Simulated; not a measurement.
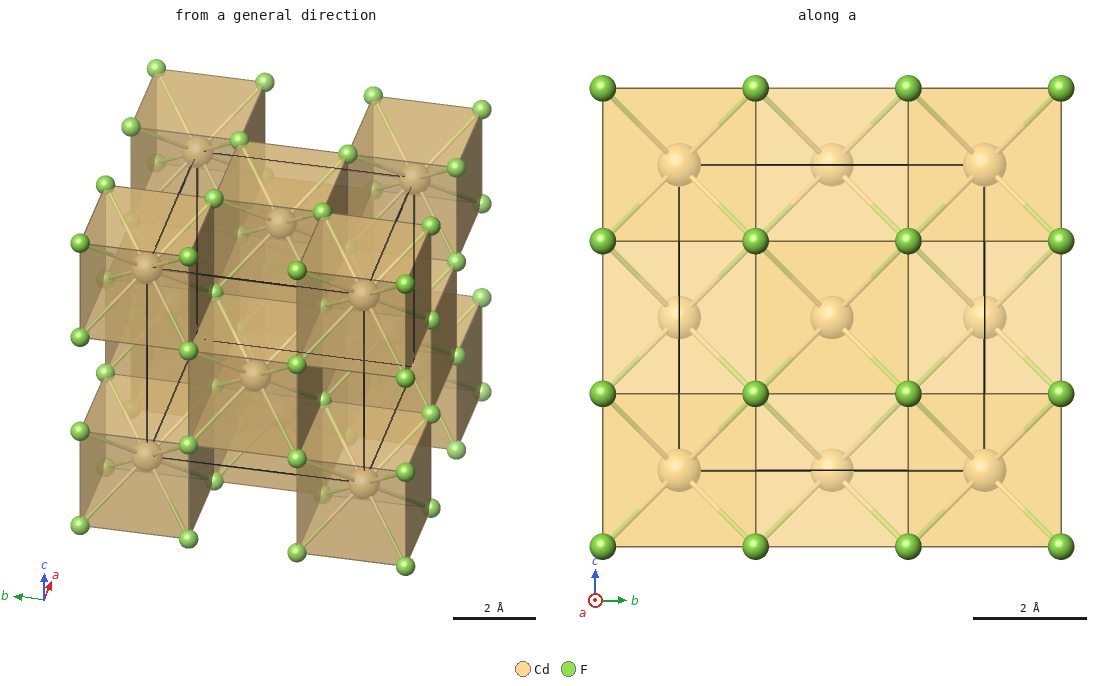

Drawn in the polyhedral manner and seen from a general direction and along the a axis. The conventional unit cell is outlined; an atom on or near a face, edge or corner is repeated at each equivalent position. Some neighbours outside the box are added.

The cell is given by a = 5.438 Å, b = 5.438 Å, c = 5.438 Å, α = 90.00°, β = 90.00°, γ = 90.00°.

Bond cut-offs: Cd–F up to 2.61 Å (cut-off distances).

The composition is CdF2.

Identify the Bravais lattice.

Answer. Face-centred cubic.

What is the Hermann-Mauguin symbol of the space group?

Answer. Fm-3m (No. 225), with Cd on 4a and F on 8c.

Which atoms are bonded to F?

Answer. Four Cd in a tetrahedral arrangement at about 2.4 Å.

What is the coordination of Cd?

Answer. Each Cd has eight F in a cubic arrangement at about 2.4 Å.

In how many dimensions do the bonds extend?

Answer. The bonds build a three-dimensional framework.

The structure was taken from a structure as deposited in the Crystallography Open Database. Earlier steps of the study may have refined or changed the cell and positions. A calculation with the program used it as input.

Cost: the PBEsol phonon run behind this took 79 s on one thread of Arm Neoverse N1, with a peak memory of 0.6 GiB. Command: `dft run input.yaml --threads 1 --pin off --max-ram 1228MiB --backend cpu --events-out ev --progress --plain --runs-dir out`. The host was shared with other jobs. The program was a development build.
